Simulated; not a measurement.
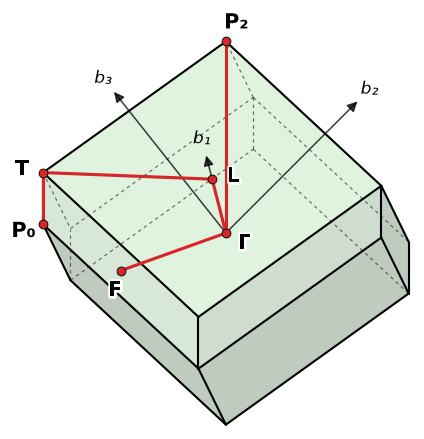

For RbSbF6, the input geometry of an electronic-structure calculation (not necessarily at equilibrium): the figure shows the first Brillouin zone with its special points and a band path. Symmetry computed with spglib at a tolerance of 0.002 Å; standard conventional cell.

Labels and path follow the convention of Hinuma et al. (2017), as computed by seekpath; the arrows show the directions of the reciprocal primitive vectors b₁, b₂, b₃.

Question: Name the Bravais lattice of the crystal.

Answer: A rhombohedral lattice (hR; extended symbol hR2). The zone is a rhombic dodecahedron in its combinatorial type: 12 faces (12 with 4 edges), 24 edges, 14 vertices.

Question: Write the standard path through the labelled points.

Answer: Γ–L–T–P₀ | P₂–Γ–F

Time and hardware: the PBEsol single point behind this (16 atoms in its input) took 3.1 s on 4 threads of Arm Neoverse V2. The host was shared, so the time is rough. The program was a development build.
